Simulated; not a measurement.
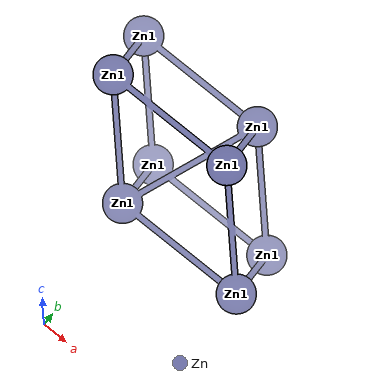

The system is Zn (Im-3m, No. 229; 1 atom in the cell); the picture shows the reference structure. The energy is mapped over two homogeneous strains (x, y and z along the cube axes). First axis: normal strain along x. Second axis: normal strain along z. Nothing is relaxed (symmetry fixes all fractional coordinates). The grid has 9 × 9 points; 45 points were computed and 36 follow by symmetry. Points are written as (first, second). Energies: meV/atom, counted from the relaxed crystal. The calculation used DFT PBEsol, scalar-relativistic, plane waves, PAW. Settings: cutoff 520 eV, k-mesh 20×20×20, gaussian smearing 0.15 eV, no spin polarisation.

Its coordinates:

```xyz
1
Lattice="-1.5301 1.5301 1.5301 1.5301 -1.5301 1.5301 1.5301 1.5301 -1.5301" Properties=species:S:1:pos:R:3 pbc="T T T"
Zn    0.0000    0.0000    0.0000
```

Range: normal strain along x from −4 to 4 %; normal strain along z from −4 to 4 %.

**Predict the map.**

The lowest grid point is at (−4 %, 4 %), −7.2 meV/atom from the relaxed crystal. It lies at the edge of the scanned range, so the true minimum may lie outside. The reference structure, at (0 %, 0 %), is a saddle of this map. The highest grid point, (−4 %, −4 %), lies 30.2 meV/atom above the lowest. The reference (Im-3m) is not the lowest structure on this map: a distortion lowers the energy (space group Immm at the lowest grid point).

| normal strain along z ↓, normal strain along x → | −4 | −3 | −2 | −1 | 0 | 1 | 2 | 3 | 4 |
| --- | --- | --- | --- | --- | --- | --- | --- | --- | --- |
| 4 | −7.2 | −4.8 | −2.1 | 0.8 | 4.0 | 7.5 | 11.5 | 15.8 | 20.3 |
| 3 | −5.3 | −3.8 | −2.0 | −0.1 | 2.3 | 5.2 | 8.5 | 12.1 | 15.8 |
| 2 | −2.8 | −2.4 | −1.6 | −0.5 | 1.1 | 3.3 | 5.8 | 8.5 | 11.5 |
| 1 | 0.0 | −0.6 | −0.8 | −0.5 | 0.4 | 1.6 | 3.3 | 5.2 | 7.5 |
| 0 | 3.4 | 1.7 | 0.6 | 0.0 | 0.0 | 0.4 | 1.1 | 2.3 | 4.0 |
| −1 | 7.4 | 4.6 | 2.5 | 1.0 | 0.0 | −0.5 | −0.5 | −0.1 | 0.8 |
| −2 | 11.9 | 8.1 | 4.9 | 2.5 | 0.6 | −0.8 | −1.6 | −2.0 | −2.1 |
| −3 | 17.1 | 12.2 | 8.1 | 4.6 | 1.7 | −0.6 | −2.4 | −3.8 | −4.8 |
| −4 | 23.0 | 17.1 | 11.9 | 7.4 | 3.4 | 0.0 | −2.8 | −5.3 | −7.2 |

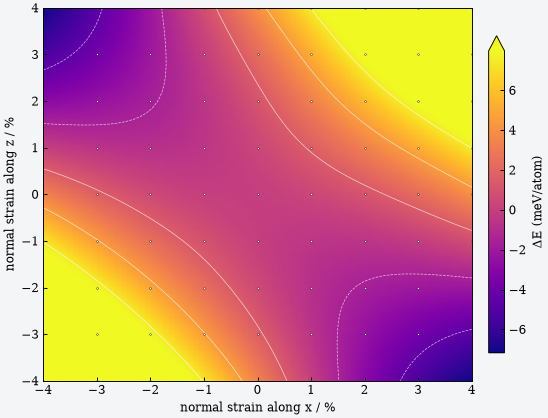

Drawn: a smooth colour map with a few white contour lines, dots at the grid points, one colour for all values above the top of the scale. Between grid points the surface is interpolated.

Time for the 45 points that were run: 4.4 min on 1 thread of AMD EPYC 9R14 (Zen 4), on a shared host.
